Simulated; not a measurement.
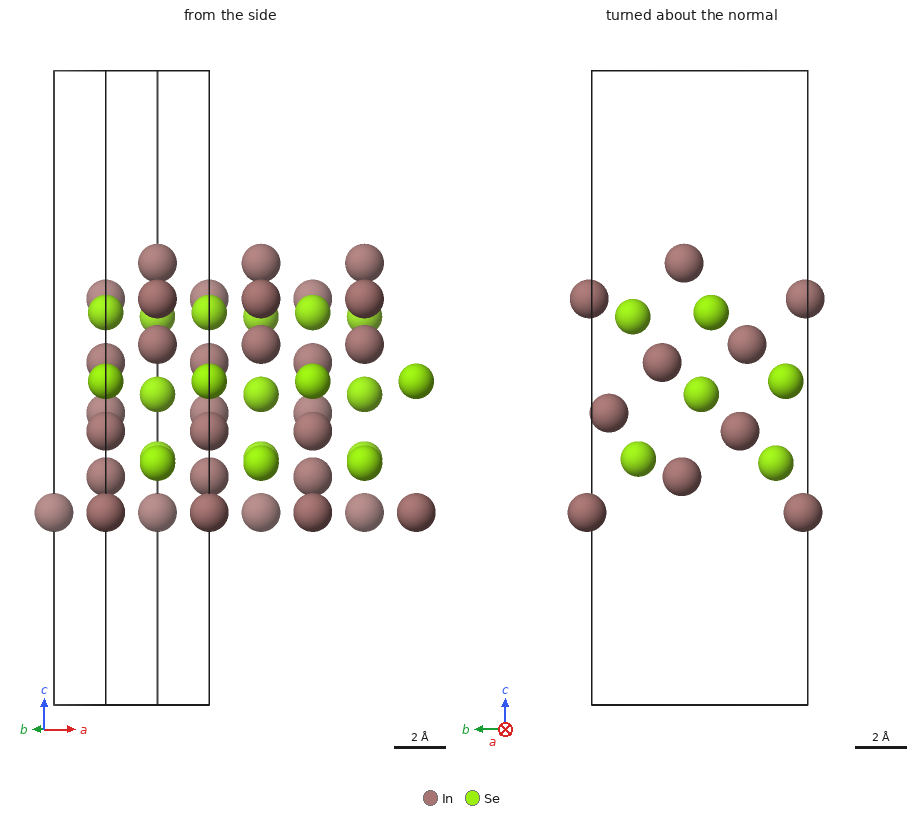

A spheres-only picture of a periodic slab, seen from the side and turned about the normal. The surface normal points up in side views; the box is the simulation cell. 3×1 cells are drawn in the plane, with atoms at the edges repeated.

The cell holds 8 In, 6 Se. The slab was cut from bulk InSe (C2/m).

Name the terminations.

The top face ends in In, the bottom face in In. The two faces are alike.

What is the thickness of the slab?

About 10 Å from the lowest to the highest atom, with about 15 Å of vacuum to the next image.

Along which plane was the crystal cut?

(2 0 1).

Its origin is a structure based on an entry of the Crystallography Open Database, from which, or from its relaxed cell, a slab was cut. The atoms were relaxed in a fixed cell with the program, DFT PBE+D3(BJ), scalar-relativistic, plane waves, PAW.

Cost: the PBE+D3(BJ) relaxation behind this (14 atoms in its input) took 36 min of wall time on 2 threads of Intel Xeon at 2.7 GHz, with a peak memory of 2.4 GiB. The host was shared with other jobs. The program was a development build.
